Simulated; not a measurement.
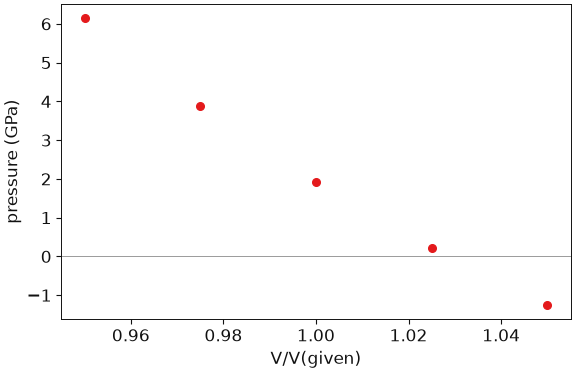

The plot gives the computed pressure against V/V(given) for Sb, space group Im-3m (No. 229).

Cell as given: a = 3.241 Å, b = 3.241 Å, c = 3.241 Å, α = 109.47°, β = 109.47°, γ = 109.47°; 1 atom.

How it was computed, with an electronic-structure code: periodic Kohn-Sham DFT of a crystal at fixed atoms, scaled to the stated factor times the given cell; pressure positive in compression. Level: r2SCAN.

- method: all-electron LAPW
- relativity: scalar
- k mesh: 12×12×12
- occupations: Fermi–Dirac
- smearing width: 0.08 eV
- basis error target: 0.25 (meV/atom)
- nucleus: Gaussian

V(given) is 26.21 Å³/atom.

Give the values behind the plot as a table.

| V/V(given) | pressure (GPa) |
| --- | --- |
| 0.950 | 6.141 |
| 0.975 | 3.884 |
| 1.000 | 1.926 |
| 1.025 | 0.230 |
| 1.050 | −1.242 |

Caveats: no spin-orbit coupling on heavy atoms.

Run times: 5 timed runs behind this needed 17 to 24 s of wall time each (median 18 s), on one thread of Arm Neoverse V1. The hosts were shared, so the times are rough. The program was a development build.
